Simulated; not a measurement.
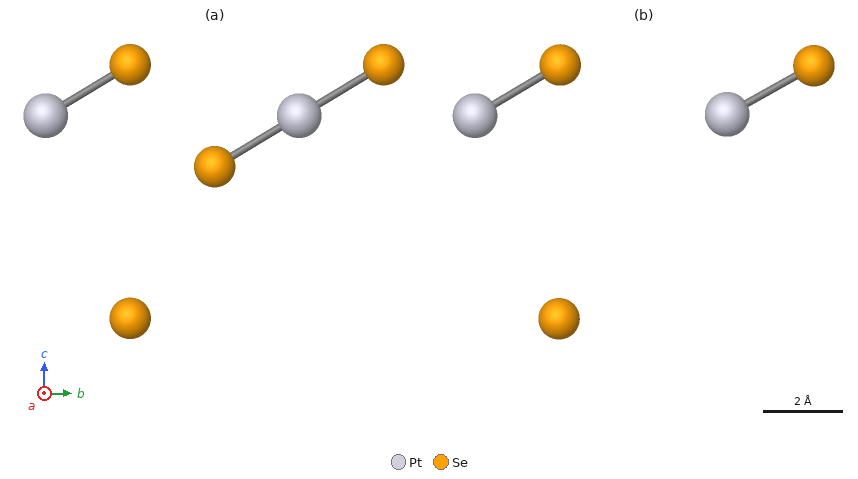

Left: perfect PtSe₂. Right: the same region with one point defect, after relaxing the atoms in a supercell of 27 sites. The picture is a ball-and-stick view of the atoms within 5.4 Å of one point, in a slice 3.4 Å thick across the line of sight, seen along the a axis.

The calculation used DFT PBE, scalar-relativistic, plane waves, PAW. Set-up: plane-wave cutoff 420 eV; k-point mesh 2 × 2 × 2; occupations gaussian; smearing width 0.01 eV; mesh shifted by (0.5, 0.5, 0.5); no spin polarisation. The cell is small and the k-mesh coarse, so the numbers are rough. The axes drawn are those of the host's conventional cell.

Q: Which defect is it?

A: A selenium atom is taken out (a vacancy).

The charge state of the cell is 0.

Q: How does the lattice respond?

A: Around the empty Se site the host had 3 Pt at 2.53 Å; after relaxation the nearest atoms are 3 Pt at 2.52 to 2.53 Å. Of the host's atoms, a platinum atom moves furthest from its site, by 0.05 Å.

Wall-clock times, where recorded: PBE single point (27 atoms), 9.4 s on 4 threads of Arm Neoverse V2; PBE relaxation (26 atoms), 3.8 min on 4 threads of AMD EPYC 7R43 (Zen 3). The times give a sense of scale, and aren't a controlled comparison. The machines were shared, so the times are rough. The program was a development build.
